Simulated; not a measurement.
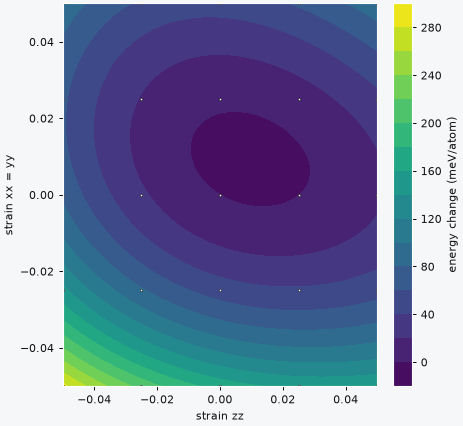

Plotted: map of the energy change over strain zz and strain xx = yy.

Calculation: biaxial strain in the xy plane and strain along z of a crystal, fractional coordinates fixed, by plane-wave density functional theory with PAW datasets, free energies less that of the undisturbed cell, pressure positive in compression. Level: PBE, no spin polarisation.

For which of these solids was it computed?
A. MgSe, Fm-3m (No. 225), 20.2 Å³/atom
B. CsCl, Pm-3m (No. 221), 35.0 Å³/atom
C. KTaO₃, Pm-3m (No. 221), 12.7 Å³/atom

Answer. C, KTaO₃: energy change from 0 meV/atom to 285 meV/atom. The others give: MgSe, energy change from −2 meV/atom to 151 meV/atom; CsCl, energy change from −6.03 meV/atom to 88.98 meV/atom.

For CsCl, limits of the calculation: reference crystal is not relaxed.

For KTaO₃, limits of the calculation: reference crystal is not relaxed.

For MgSe, limits of the calculation: reference crystal is not relaxed.

Run times: 75 of the runs behind this (PBE single point; inputs of 2 to 5 atoms) took 1.3 to 11 s of wall time each (median 2.4 s), on one thread of Arm Neoverse V1. The hosts were shared, so the times are rough. The program was a development build.
